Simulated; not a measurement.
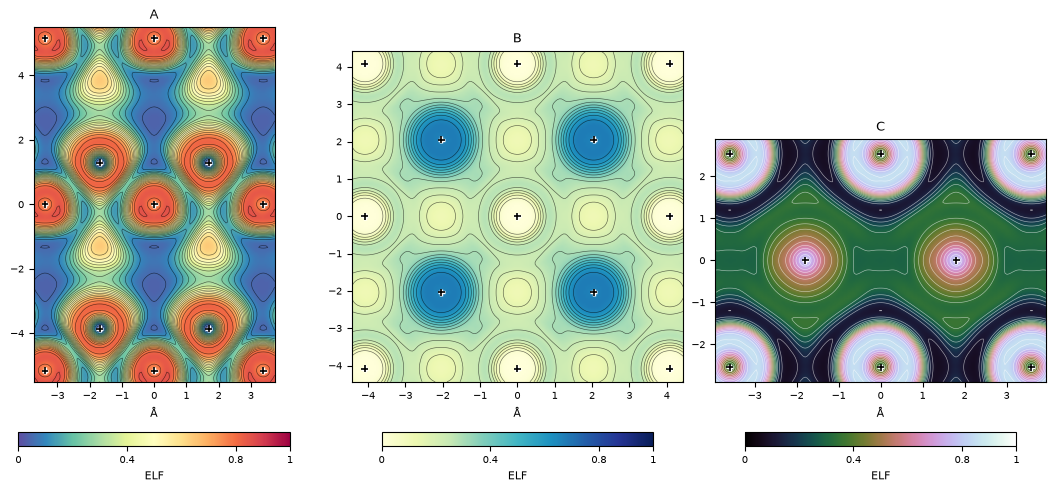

The electron localisation function of 3 systems, each on a plane through atoms (crosses mark nuclei in the plane).

The calculation used an electronic-structure code, DFT PBEsol, scalar-relativistic, plane waves, PAW.

System 1: SnPt$_{3}$, the (010) plane of the conventional cell. Space group Pm-3m; changed on purpose from its base cell (volume × 1.06); computed pressure about −11 GPa in this cell.

```
CELL_PARAMETERS angstrom
4.08496 0.00000 0.00000
0.00000 4.08496 0.00000
0.00000 0.00000 4.08496
ATOMIC_POSITIONS crystal
Sn 0.00000 0.00000 0.00000
Pt 0.00000 0.50000 0.50000
Pt 0.50000 0.00000 0.50000
Pt 0.50000 0.50000 0.00000
```

System 2: HfN, the (100) plane of the conventional cell. Space group I-4m2; a structure from a database of computed crystals, not necessarily the ambient phase; changed on purpose from its base cell (strain -0.025 along x and y, +0.050 along z, atoms carried along); computed pressure about −5 GPa in this cell; computed without spin polarisation.

System 3: YHg, the (011) plane of the conventional cell. Space group Pm-3m; computed pressure about 5 GPa in this cell; computed without spin polarisation.

```yaml
crystal:
  lattice:
    - [3.59342, 0.00000, 0.00000]
    - [0.00000, 3.59342, 0.00000]
    - [0.00000, 0.00000, 3.59342]
  atoms:
    - { symbol: Y, position: [0.50000, 0.50000, 0.50000] }
    - { symbol: Hg, position: [0.00000, 0.00000, 0.00000] }
```

> Match each panel to its system.

Panel A is system 2, HfN: the plane holds Hf and N. Hf–N (2.13 Å): the ELF peaks at about 0.80 in the valence shell of N, 0.6 Å from its nucleus, and drops to about 0.20 between the two atoms; no localised pair shows between them. Panel B is system 1, SnPt$_{3}$: the plane holds Sn and Pt. Sn–Pt (2.89 Å): the ELF is about 0.30 at the midpoint (no shared electron pair shows on this line). Panel C is system 3, YHg: the plane holds Y and Hg. Y–Hg (3.11 Å): the ELF is about 0.25 at the midpoint; no shared electron pair shows on this line.

Wall time of the runs: PBEsol single point (2 runs, 2 to 4 atoms), 20 to 28 s each; PBEsol cell relaxation (2 atoms), 30 s. They ran on one thread of Arm Neoverse V1 or Intel Xeon at 2.5 GHz (Skylake/Cascade Lake). Launch command of the longest: `dft run input.yaml --threads 1 --pin off --max-ram 3072MiB --backend cpu --events-out ev --progress --plain --runs-dir out`. Each time covers all that its run computed. The hosts were shared, so the times are rough. The program was a development build.
